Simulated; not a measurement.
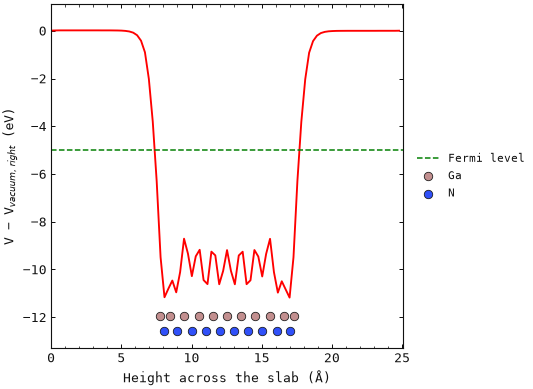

Plane-averaged electrostatic potential energy of an electron across the slab; circles at the bottom mark the heights of the atoms (positions after relaxation).

Input of the run:

```
crystal:
  lattice:
    - [4.4982301441, 0.0, 0.0]
    - [-2.249115072, 5.0291741903, 0.0]
    - [0.0, 0.0, 25.0583483806]
  atoms:
    - { symbol: Ga, position: [0.7, 0.4, 0.2993014498] }
    - { symbol: "N", position: [0.8, 0.1, 0.3193713048] }
    - { symbol: Ga, position: [0.4, 0.8, 0.3394411598] }
    - { symbol: "N", position: [0.5, 0.5, 0.3595110149] }
    - { symbol: Ga, position: [0.1, 0.2, 0.3795808699] }
    - { symbol: "N", position: [0.2, 0.9, 0.3996507249] }
    - { symbol: Ga, position: [0.8, 0.6, 0.4197205799] }
    - { symbol: "N", position: [0.9, 0.3, 0.4397904349] }
    - { symbol: Ga, position: [0.5, 0.0, 0.45986029] }
    - { symbol: "N", position: [0.6, 0.7, 0.479930145] }
    - { symbol: Ga, position: [0.2, 0.4, 0.5] }
    - { symbol: "N", position: [0.3, 0.1, 0.520069855] }
    - { symbol: Ga, position: [0.9, 0.8, 0.54013971] }
    - { symbol: "N", position: [0.0, 0.5, 0.5602095651] }
    - { symbol: Ga, position: [0.6, 0.2, 0.5802794201] }
    - { symbol: "N", position: [0.7, 0.9, 0.6003492751] }
    - { symbol: Ga, position: [0.3, 0.6, 0.6204191301] }
    - { symbol: "N", position: [0.4, 0.3, 0.6404889851] }
    - { symbol: Ga, position: [0.0, 0.0, 0.6605588402] }
    - { symbol: "N", position: [0.1, 0.7, 0.6806286952] }
    - { symbol: Ga, position: [0.7, 0.4, 0.7006985502] }
basis:
  ecutwfc: 420
kpoints:
  mp_grid: { grid: [7, 5, 1] }
hamiltonian:
  xc: pbesol
scf:
  occupations: { method: gaussian, width: 0.05 }
output:
  forces: true
  eigenvalues: true
  write_density: true
  write_potential: true
  elf: true
  volumetric_format: npy
relax:
  adjacent_minimum: "off"
  f_tol: 0.02
  max_steps: 60
efield:
  axis: 3
  dipole_correction: true
  ramp_width: 0.04
```

Launched with:
```bash
dft run input.yaml --threads 2 --pin off --max-ram 5120MiB --backend cpu --events-out ev --progress --plain --runs-dir out
```

> What is the work function?

The work function is 4.99 eV on the top face and 5.00 eV on the bottom face. The two vacuum levels nearly agree, so the slab has next to no dipole along its normal.

> How thick are slab and vacuum?

The outermost atoms are 9.5 Å apart, which leaves 15.6 Å of vacuum in a cell 25.1 Å high.

The electron count is odd and the run has no spin polarisation, so a magnetic state may lie lower.

The PBEsol relaxation behind this (21 atoms in its input) took 23 min of wall time on 2 threads of Intel Xeon at 2.5 GHz (Skylake/Cascade Lake), with a peak memory of 1.6 GiB. The host was shared, and the program was a development build.
